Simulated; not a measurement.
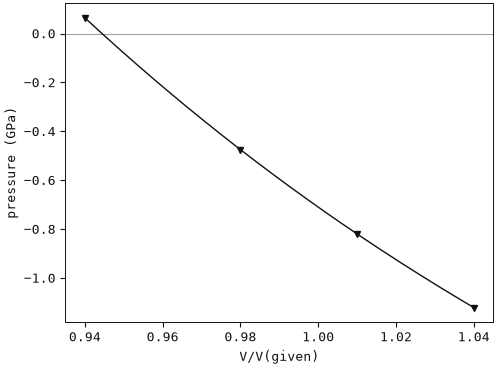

The figure shows the pressure against V/V(given).

How it was computed, with an electronic-structure code: periodic Kohn-Sham DFT of a crystal at fixed atoms, scaled to the stated factor times the given cell; pressure positive in compression, energy less spherical unpolarised free atoms. Level: PBEsol.

For which of these solids was it computed?
A. Li, Im-3m (No. 229), 21.4 Å³/atom
B. Os, Fm-3m (No. 225), 14.7 Å³/atom
C. MgTe, P6_3mc (No. 186), 33.0 Å³/atom

Answer. A, Li: pressure from −1.121 GPa to 0.064 GPa. The others give: MgTe, pressure from −0.932 GPa to 3.106 GPa; Os, pressure from −31.4 GPa to 3.7 GPa.

For MgTe, limits of the calculation: field gradient without spin-orbit coupling on heavy atoms; no spin-orbit coupling on heavy atoms; the atomic fractions, and in a volume scan the shape, are frozen while scaling, which makes layered, chain and framework solids too stiff.

For Os, limits of the calculation: cell far from its zero-pressure volume; no spin-orbit coupling on heavy atoms.

Time and hardware: 13 timed runs behind this took 1.1 to 81 s of wall time each (median 6.4 s), on one thread of Arm Neoverse V1 or Arm Neoverse V2. The hosts were shared with other jobs. The program was a development build.
